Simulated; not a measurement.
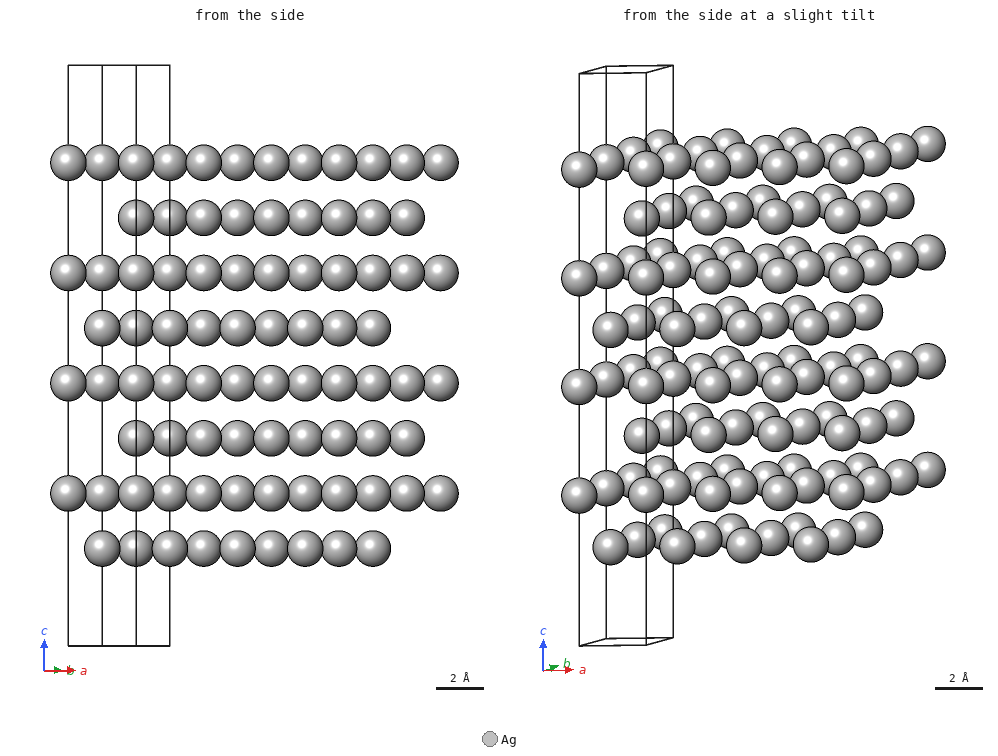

A spheres-only picture of a periodic slab, seen from the side and from the side at a slight tilt. The surface normal points up in side views; the box is the simulation cell. 4×3 cells are drawn in the plane, with atoms at the edges repeated.

The cell holds 8 Ag.

> Read the thickness off the scale bar.

About 17 Å from the lowest to the highest atom, with about 8 Å of vacuum to the next image.

> Go down through the slab and list the planes.

Eight planes: Ag / Ag / Ag / Ag / Ag / Ag / Ag / Ag.

Origin of the cell: a structure as deposited in the Crystallography Open Database. The crystal was then opened or pressed together across a cut. It was run through an electronic-structure code as a DFT input.

Time and hardware: the r2SCAN single point behind this (8 atoms in its input) took 43 s of wall time on 2 threads of AMD EPYC 9R45 (Zen 5), with a peak memory of 1.9 GiB. The host was shared, and the program was a development build.
